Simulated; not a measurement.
**Co₃N (slab): density, localisation and related maps**

```cif
data_structure
_symmetry_space_group_name_H-M 'P 1'
_symmetry_Int_Tables_number 1
_cell_length_a 2.4564
_cell_length_b 2.4564
_cell_length_c 22.9695
_cell_angle_alpha 90.000
_cell_angle_beta 90.000
_cell_angle_gamma 120.000
_cell_volume 120.03
loop_
_atom_site_label
_atom_site_type_symbol
_atom_site_fract_x
_atom_site_fract_y
_atom_site_fract_z
_atom_site_occupancy
Co1 Co 0.66667 0.33333 0.37006 1
Co2 Co 0.33333 0.66667 0.45305 1
Co3 Co 0.66667 0.33333 0.54719 1
N1 N 0.66667 0.33333 0.61568 1
```

The program warned that a starting moment wasn't kept; spin-polarised.

Computed with DFT PBEsol, scalar-relativistic, plane waves, PAW.

Core electrons are frozen (PAW), and the valence fields are smoothed inside the atomic spheres.

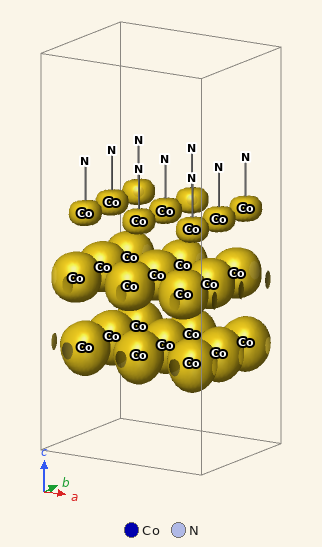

Figure 1. Isosurface of the magnetisation density (up minus down) at +0.15 e/Å³ (yellow), seen slightly off an axis. Sticks mark near contacts.

> Which atoms carry the moments, and with what signs?

The spin density sits on Co: +1.7 μB (×2) in one cell of 4 atoms: parallel moments (a ferromagnetic arrangement) in this solution. The cell of the calculation (4 atoms) carries 3.5 μB of net spin moment.

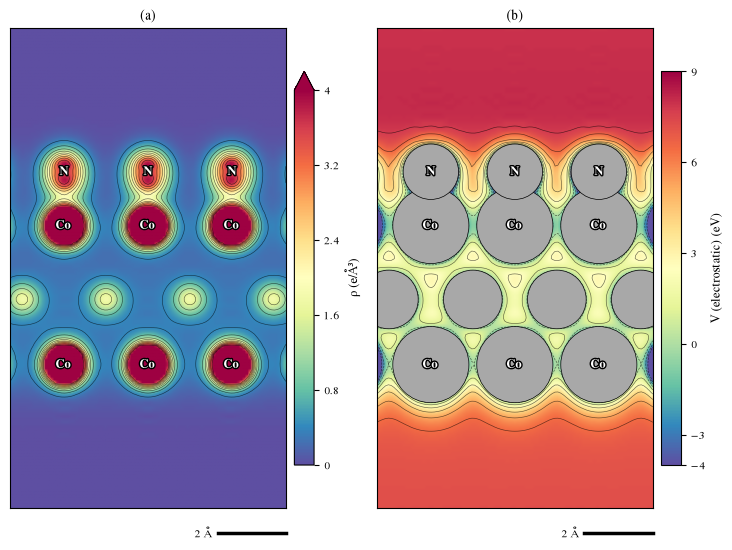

Figure 2. (a) valence charge density (pseudo); (b) electrostatic potential energy of an electron on the (010) plane of the calculation cell, a cut from vacuum to vacuum. Grey discs cover the atomic cores in the potential map.

> Read the bonding off the picture.

Atoms in the plane: Co and N. Atoms just off the plane (Co, 0.7 Å away) can leave unmarked features too. Co–N (1.57 Å): the density is about 2 e/Å³ at the midpoint. The density dies away to nearly zero in the vacuum.

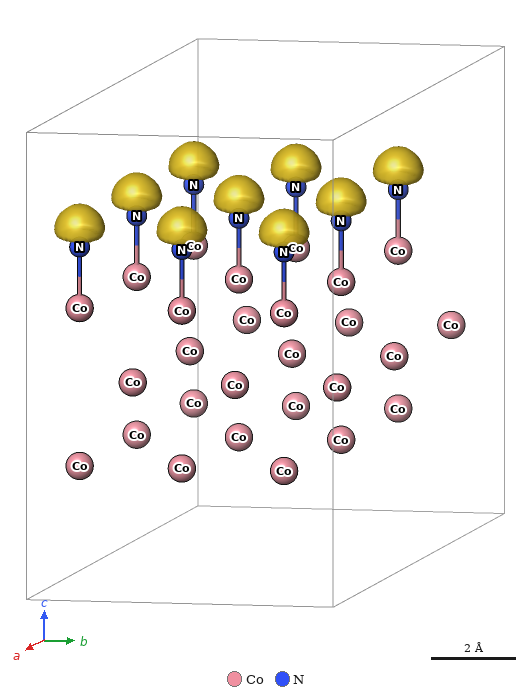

Figure 3. Isosurface of the ELF at 0.85 (yellow), seen at an oblique angle. Core shells and regions of very low density are left out. Sticks mark near contacts.

> What do the ELF domains correspond to?

The surface consists of one lobe on N, pointing away from the bonds (non-bonding electrons), counted in one cell of 4 atoms. Counts are for one cell; the picture repeats the cell along the surface. Along the contacts the grid gives the following. Co–N (1.57 Å): the ELF peaks at about 0.80 in the valence shell of N, 0.5 Å from its nucleus, and is about 0.35 at the midpoint.

> Metal or insulator at this level of theory?

It has no gap at the Fermi level in this calculation.

The PBEsol relaxation behind this (4 atoms in its input) needed 3.3 min of wall time on one thread of Intel Xeon Platinum 8259CL (Skylake/Cascade Lake), with a peak memory of 0.55 GiB. Command: `dft run input.yaml --threads 1 --pin off --max-ram 2560MiB --backend cpu --events-out ev --progress --plain --runs-dir out`. The host was shared, and the program was a development build.
